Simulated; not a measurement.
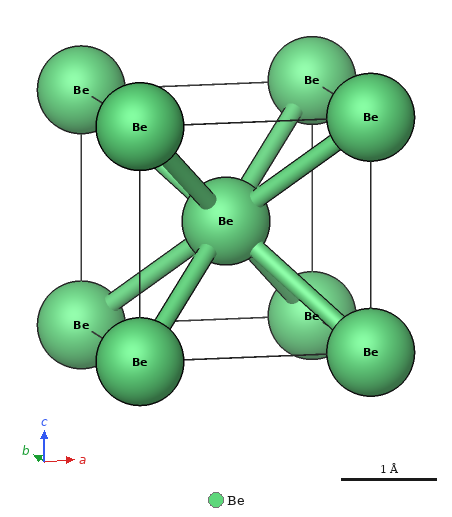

The starting point is a symmetric starting cell of Be. Style: ball-and-stick. Shown: the conventional cell (2 times the calculation's cell), slightly off an axis. Lengths and directions refer to the drawn axes.

All numbers below come from DFT LDA, scalar-relativistic, plane waves, PAW. (plane-wave cutoff 420 eV; k-point mesh 24 × 24 × 24; occupations gaussian; smearing width 0.1 eV; no spin polarisation)

Change: All lengths are scaled by −1.9 % (volume −5.5 %), the atoms keeping their fractional coordinates. No relaxation follows. The starting cell wasn't computed here and needn't be at equilibrium, so the pressure needn't be due to the change alone.

### Predict the response.

Some distances before and after: Be–Be 2.170 → 2.130 Å. The space group stays Im-3m (No. 229). The pressure is 0.3 GPa (not all of it need come from the change, since the unchanged cell can be under pressure at this level too). All forces vanish by symmetry.

The changed structure in the same view:

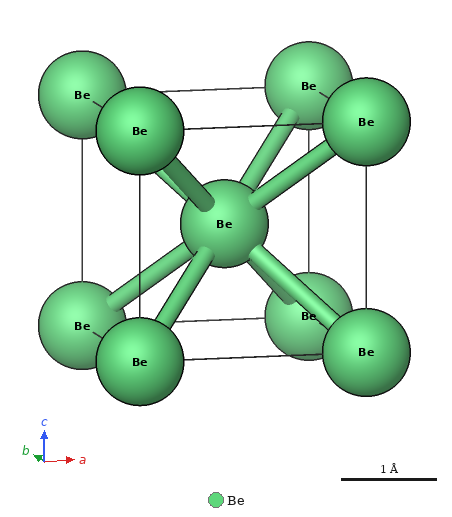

Cost: the LDA single point behind this took 6.8 s of wall time on one thread (processor not recorded). The command was `dft run input.yaml --threads 1 --pin off --max-ram 1331MiB --backend cpu --events-out ev --progress --plain --runs-dir out`. The program was a development build.
